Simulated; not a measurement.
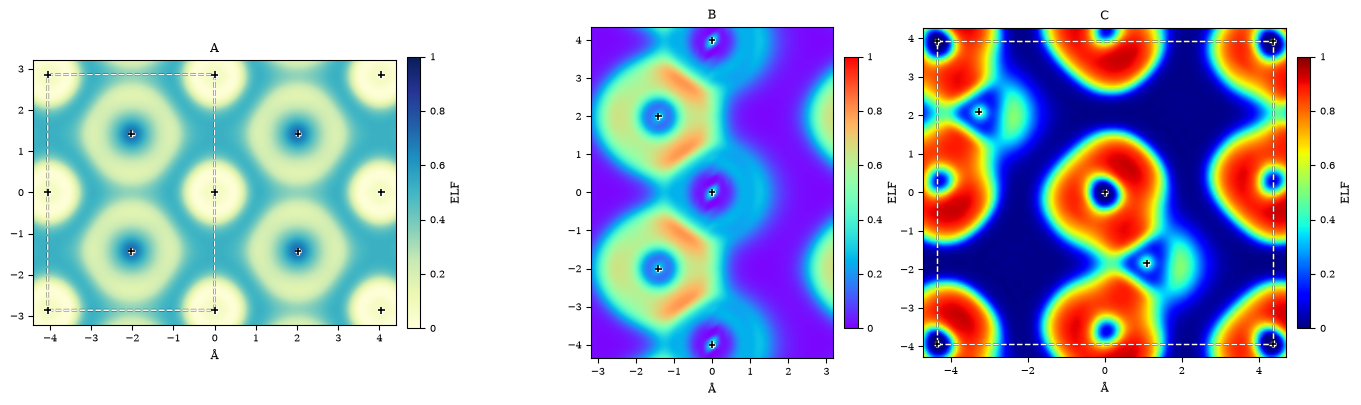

The electron localisation function of 3 systems, each on a plane through atoms (crosses mark nuclei in the plane).

All numbers below come from DFT r2SCAN, scalar-relativistic, plane waves, PAW.

System 1: AlNi, the (110) plane of the calculation cell. Space group P4/mmm; a structure from a database of computed crystals, not necessarily the ambient phase; computed without spin polarisation.

```xyz
4
Lattice="0.0000 4.0443 0.0000 -4.0448 0.0000 0.0000 2.0224 -2.0222 2.8700" Properties=species:S:1:pos:R:3 pbc="T T T"
Al   -2.0224    2.0222    0.0000
Al    0.0000    0.0000    0.0000
Ni    0.0000    2.0222    1.4350
Ni   -2.0224    0.0000    1.4350
```

System 2: SiS$_{2}$, the (110) plane of the conventional cell. Space group I-42d.

```xyz
12
Lattice="5.5544 0.0000 0.0000 0.0000 5.5544 0.0000 0.0000 0.0000 8.7111" Properties=species:S:1:pos:R:3 pbc="T T T"
Si    0.0000    0.0000    0.0000
Si    2.7772    2.7772    4.3556
Si    0.0000    2.7772    2.1778
Si    2.7772    0.0000    6.5334
S     1.2073    1.3886    1.0889
S     3.9845    4.1658    5.4445
S     1.3886    3.9845    3.2667
S     4.1658    1.2073    7.6222
S     4.1658    1.5699    3.2667
S     1.3886    4.3471    7.6222
S     1.5699    1.3886    5.4445
S     4.3471    4.1658    1.0889
```

System 3: GaAs, the (110) plane of the conventional cell. Space group F-43m.

Match each panel to its system.

Answer. Panel A is system 1, AlNi: the plane holds Al and Ni. Al–Ni (2.48 Å): the ELF is about 0.40 at the midpoint. Panel B is system 3, GaAs: the plane holds Ga and As. Ga–As (2.45 Å): the ELF peaks at about 0.80 between the atoms, as expected for localised, covalent bonding. Panel C is system 2, SiS$_{2}$: the plane holds Si and S. Si–S (2.14 Å): the ELF peaks at about 0.90 between the atoms: a covalent bond.

Wall time of the runs: r2SCAN single point (2 runs, 2 to 4 atoms), 21 to 24 s each; r2SCAN cell relaxation (6 atoms), 61 s. They ran on one thread of various AMD EPYC and Intel Xeon processors. Launch command: `dft run input.yaml --threads 1 --pin off --max-ram 2560MiB --backend cpu --events-out ev --progress --plain --runs-dir out`. This isn't a like-for-like benchmark. The hosts were shared with other jobs. The program was a development build.
